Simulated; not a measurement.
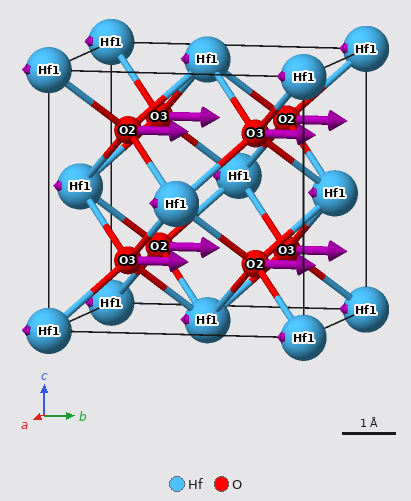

One vibrational mode of crystalline HfO2 relaxed at 16 GPa at the zone centre. Displacements are drawn as purple arrows; their common scale and sign are arbitrary. Style: ball-and-stick. Shown: the conventional cell (4 times the calculation's cell), slightly off an axis. Lengths and directions refer to the drawn axes.

These are results of DFT PBE, scalar-relativistic, plane waves, PAW, not measurements. (plane-wave cutoff 420 eV; k-point mesh 8 × 8 × 8; occupations fixed; target pressure 16 GPa; no spin polarisation)

Frequencies are those without the non-analytic (LO–TO) term.

**What mode is this, and where does it lie in the spectrum?**

This is the T₁u mode (triply degenerate; one member of the set is drawn) at 8.20 THz, the lowest optical level, infrared-active by symmetry. The O sublattice moves against the Hf sublattice, along b; the kinetic energy is shared as O 85 %, Hf 15 %. Its infrared intensity is 79 (D/Å)²/amu for the set. The value is the transverse one; the longitudinal partner lies at 645 cm⁻¹.

Cost: the PBE phonon run behind this needed 48 s of wall time on one thread of Intel Xeon at 2.7 GHz, with a peak memory of 0.61 GiB. Command: `dft run input.yaml --threads 1 --pin off --max-ram 3072MiB --backend cpu --events-out ev --progress --plain --runs-dir out`. The host was shared, so the time is rough. The program was a development build.
